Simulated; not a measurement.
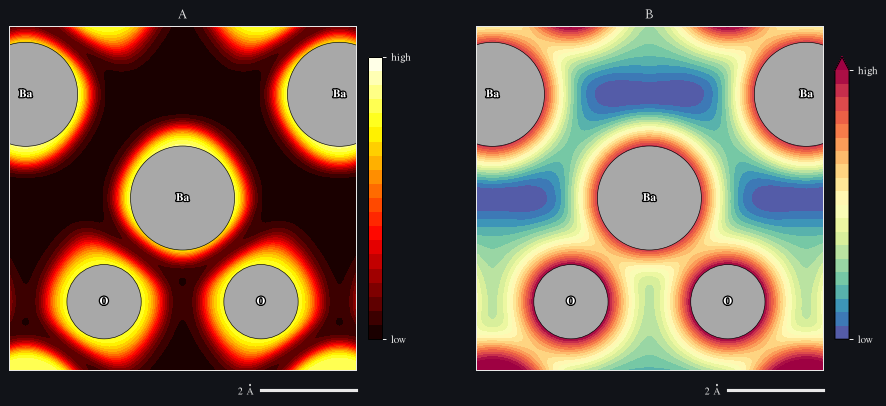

BaO: 2 fields on the (110) plane of the conventional cell, with unlabelled colour scales. Grey discs cover the atomic cores.

Space group P6₃/mmc; a structure from a database of computed crystals, not necessarily the ambient phase; started from the database structure prototype, which need not be the ambient phase; computed pressure about −2 GPa in this cell.

These are results of DFT, PBEsol, plane waves, PAW, not measurements.

### Which field does each panel show? The fields are: electron localisation function and valence pseudo-density.

Panel A: electron localisation function. Panel B: valence pseudo-density. From the grid: Ba–O (2.74 Å): ρ is about 0.24 e/Å³ halfway; the ELF is about 0.15 at the midpoint (a closed-shell, largely ionic contact).

Time and hardware: the PBEsol single point behind this (4 atoms in its input) took 1.9 s (wall time) on 4 threads of Arm Neoverse N1, with a peak memory of 0.44 GiB. The host was shared, so the time is rough. The program was a development build.
